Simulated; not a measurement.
# Cs$_{4}$Ca$_{3}$YbF$_{12}$ (cell charge +1, with a compensating background) (cell with a defect): what the fields show

```cif
data_structure
_symmetry_space_group_name_H-M 'P 1'
_symmetry_Int_Tables_number 1
_cell_length_a 7.9311
_cell_length_b 7.9311
_cell_length_c 7.9311
_cell_angle_alpha 109.471
_cell_angle_beta 109.471
_cell_angle_gamma 109.471
_cell_volume 384.04
loop_
_atom_site_label
_atom_site_type_symbol
_atom_site_fract_x
_atom_site_fract_y
_atom_site_fract_z
_atom_site_occupancy
Cs1 Cs 0.00000 0.00000 0.00000 1
Cs2 Cs 0.50000 0.50000 0.00000 1
Cs3 Cs 0.50000 0.00000 0.50000 1
Cs4 Cs 0.00000 0.50000 0.50000 1
Yb1 Yb 0.50000 0.50000 0.50000 1
Ca1 Ca 0.00000 0.00000 0.50000 1
Ca2 Ca 0.00000 0.50000 0.00000 1
Ca3 Ca 0.50000 0.00000 0.00000 1
F1 F 0.50178 0.26246 0.26246 1
F2 F 0.00000 0.75011 0.24989 1
F3 F 0.00000 0.24989 0.75011 1
F4 F 0.49822 0.73754 0.73754 1
F5 F 0.73754 0.49822 0.73754 1
F6 F 0.24989 0.00000 0.75011 1
F7 F 0.26246 0.50178 0.26246 1
F8 F 0.75011 0.00000 0.24989 1
F9 F 0.26246 0.26246 0.50178 1
F10 F 0.73754 0.73754 0.49822 1
F11 F 0.75011 0.24989 0.00000 1
F12 F 0.24989 0.75011 0.00000 1
```

Hubbard U of 3 eV on Yb f only; spin-polarised.

The calculation used DFT PBE+U, scalar-relativistic, plane waves, PAW.

Core electrons are frozen (PAW), and the valence fields are smoothed inside the atomic spheres.

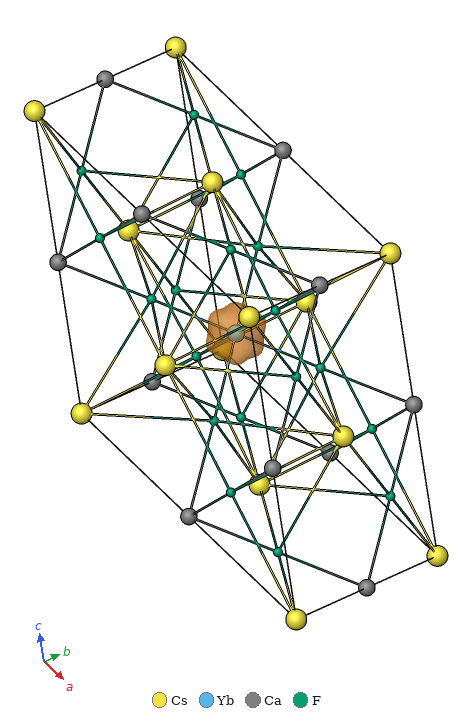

Figure 1. Isosurface of the spin density at +0.2 e/Å³ (orange), seen slightly off an axis. Sticks mark near contacts.

Which atoms carry the moments, and with what signs?

Answer. The spin density sits on Yb: +1.0 μB in one cell of 20 atoms: a single local moment. The cell of the calculation (20 atoms) carries 1.0 μB of net spin moment.

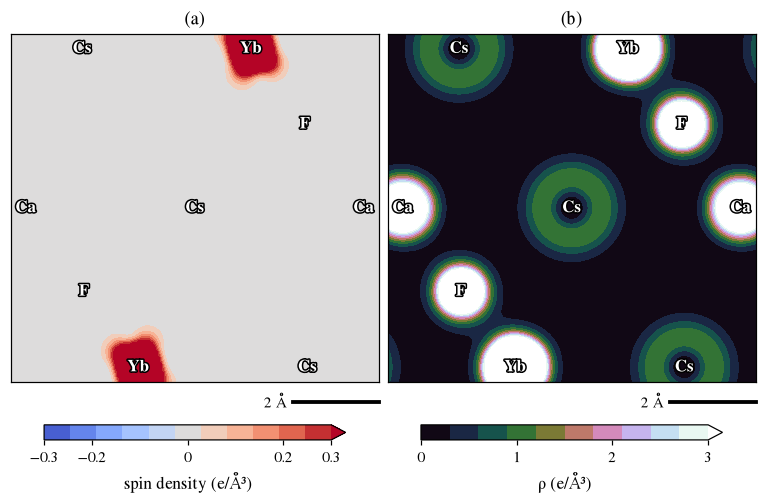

Figure 2. (a) magnetisation density (up minus down); (b) valence charge density (pseudo) on the (101̄) plane of the calculation cell.

What do the fields say about this system?

Answer. Atoms in the plane: Cs, Yb, Ca and F.
Yb–F (2.18 Å): ρ is about 0.5 e/Å³ halfway.
Cs–F (3.25 Å): the density is about 0.08 e/Å³ at the midpoint, with its minimum of 0.06 e/Å³ about 1.8 Å from Cs.
Ca–F (2.40 Å): ρ at the midpoint is about 0.2 e/Å³.
Between the atoms the lowest density in this plane is 0.01 e/Å³.

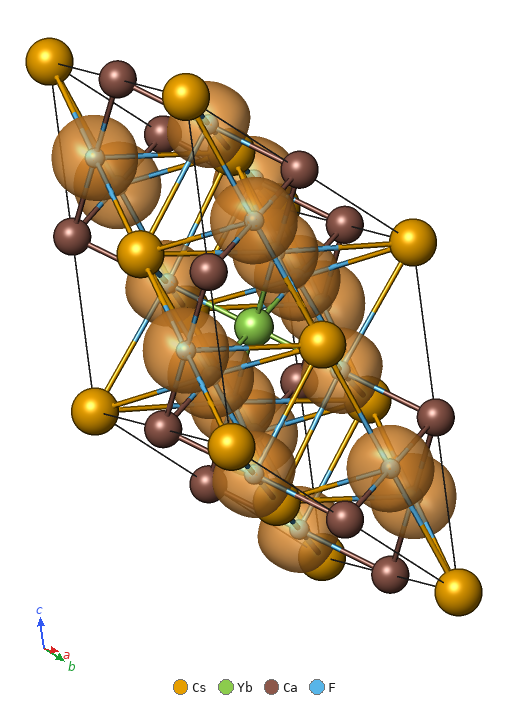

Figure 3. Isosurface of the electron localisation function at 0.6 (orange), seen slightly off an axis. Core shells and regions of very low density are left out. Sticks mark near contacts.

Describe the localisation domains.

Answer. At this value the surface marks out twelve regions wrapped around F (the valence shell of each), counted in one cell of 20 atoms. Regions shared between cells count once. Profiles from the grid: Yb–F (2.18 Å): the ELF peaks at about 0.80 in the valence shell of F, 0.6 Å from its nucleus, and drops to about 0.10 between the two atoms (no localised pair shows between them). Ca–F (2.29 Å): the ELF is about 0.05 at the midpoint: a largely ionic contact.

Metal or insulator at this level of theory?

Answer. It is gapped, with a Kohn–Sham gap of 2.0 eV on the k-point mesh, an upper bound to the gap of this method.

Run time: the PBE+U relaxation behind this (20 atoms in its input) took 8.8 s (wall time) on 8 threads of Arm Neoverse V2, with a peak memory of 1.2 GiB. Launch command: `dft run input.yaml --threads 8 --pin off --max-ram 14336MiB --backend cpu --events-out ev --progress --plain --runs-dir out`. The host was shared, so the time is rough. The program was a development build.
